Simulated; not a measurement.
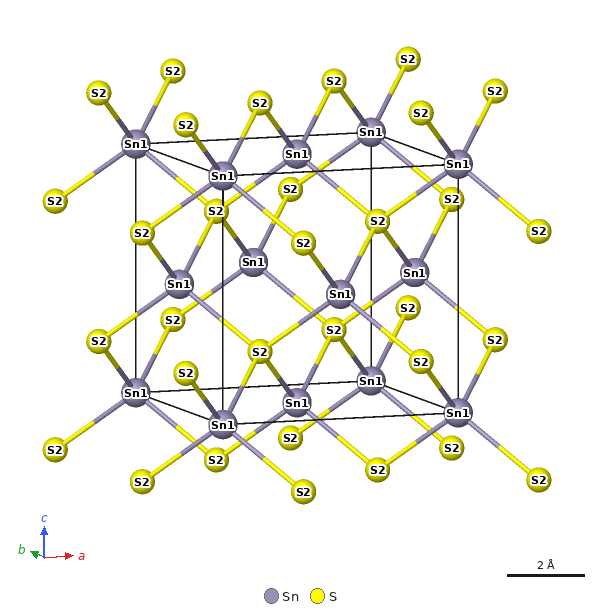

This is a symmetric starting cell of SnS. Style: ball-and-stick. Shown: the conventional cell (4 times the calculation's cell), slightly off an axis. Lengths and directions refer to the drawn axes.

All numbers below come from DFT r2SCAN, scalar-relativistic, plane waves, PAW. Settings: plane-wave cutoff 500 eV; k-point mesh 10 × 10 × 10; occupations gaussian; smearing width 0.05 eV; no spin polarisation.

The variant: All lengths are scaled by +4.0 % (volume +12.4 %), the atoms keeping their fractional coordinates. No relaxation follows. The starting cell wasn't computed here and needn't be at equilibrium, so the pressure needn't be due to the change alone.

Input file:
```yaml
crystal:
  lattice:
    - [0.0, 3.3949313945, 3.3949313945]
    - [3.3949313945, 0.0, 3.3949313945]
    - [3.3949313945, 3.3949313945, 0.0]
  atoms:
    - { symbol: Sn, position: [0.0, 0.0, 0.0] }
    - { symbol: S, position: [0.75, 0.75, 0.75] }
basis:
  ecutwfc: 500
kpoints:
  mp_grid: { grid: [10, 10, 10] }
hamiltonian:
  xc: r2scan
scf:
  occupations: { method: gaussian, width: 0.05 }
output:
  forces: true
  stress: true
  eigenvalues: true
  populations: true
```

> What does the calculation give for the changed structure?

The pressure is −4.1 GPa (not all of it need come from the change, since the unchanged cell can be under pressure at this level too). All forces vanish by symmetry. Some distances before and after: S–Sn 2.828 → 2.940 Å. The space group stays F-43m (No. 216).

The changed structure in the same view:

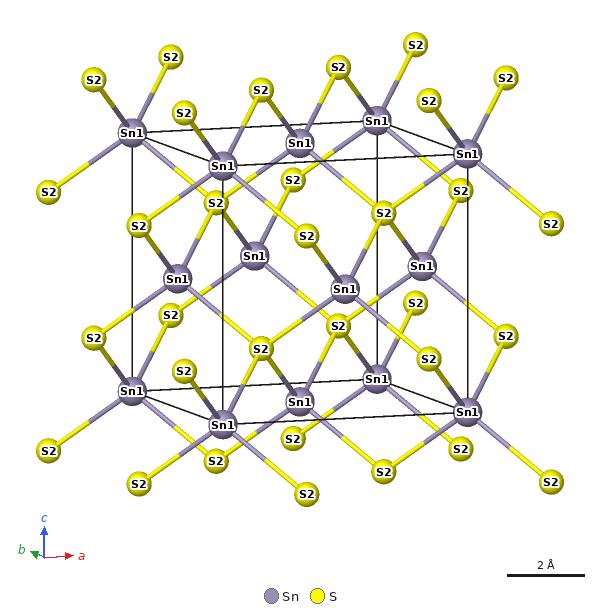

The r2SCAN single point behind this (2 atoms in its input) took 14 s (wall time) on one thread (processor not recorded). The program was a development build.
